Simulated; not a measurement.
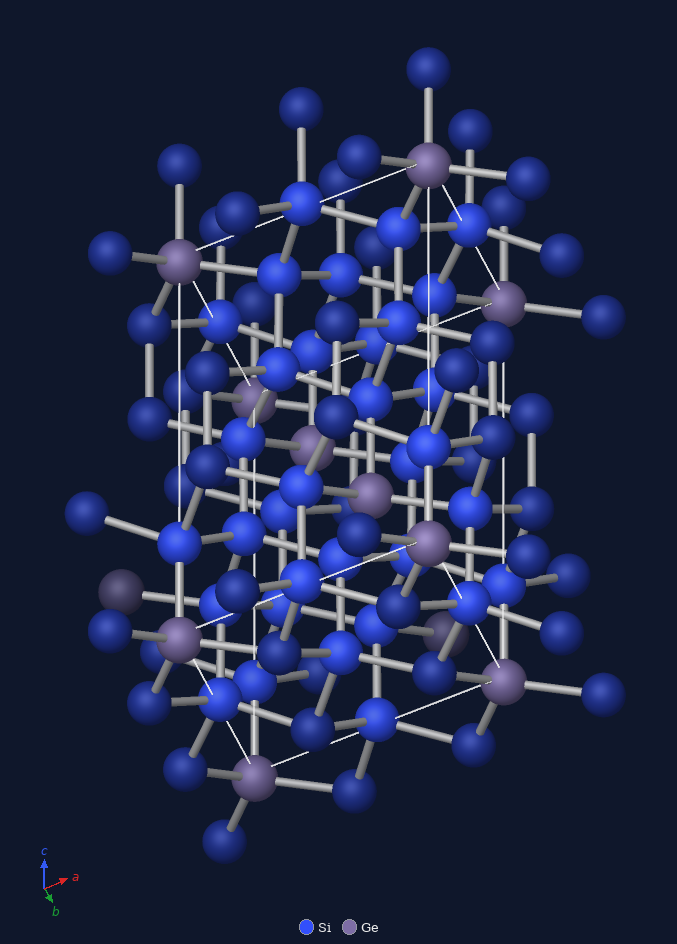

The figure gives a ball-and-stick picture of the atoms, viewed from a general direction. The edges of the conventional unit cell are marked. Atoms of adjacent cells appear where they bond to atoms in the box, in fainter colours.

Cell constants: a = 7.73 Å, b = 7.73 Å, c = 9.47 Å, α = 90.00°, β = 90.00°, γ = 120.00°.

The composition is Si₇Ge.

What kind of lattice is this?

Rhombohedral (trigonal R) lattice; the crystal system is trigonal.

Describe the environment of the Ge atoms.

Four Si in a distorted tetrahedral arrangement at about 2.4 Å.

In how many dimensions do the bonds extend?

The bonds build a three-dimensional framework.

Its origin is a structure listed in the Materials Project. The cell was then strained or its atoms displaced on purpose. A calculation with the program used it as input.

Run time: the r2SCAN single point behind this (8 atoms in its input) took 15 s (wall time) on 2 threads of Arm Neoverse V2, with a peak memory of 0.64 GiB. The host was shared, and the program was a development build.
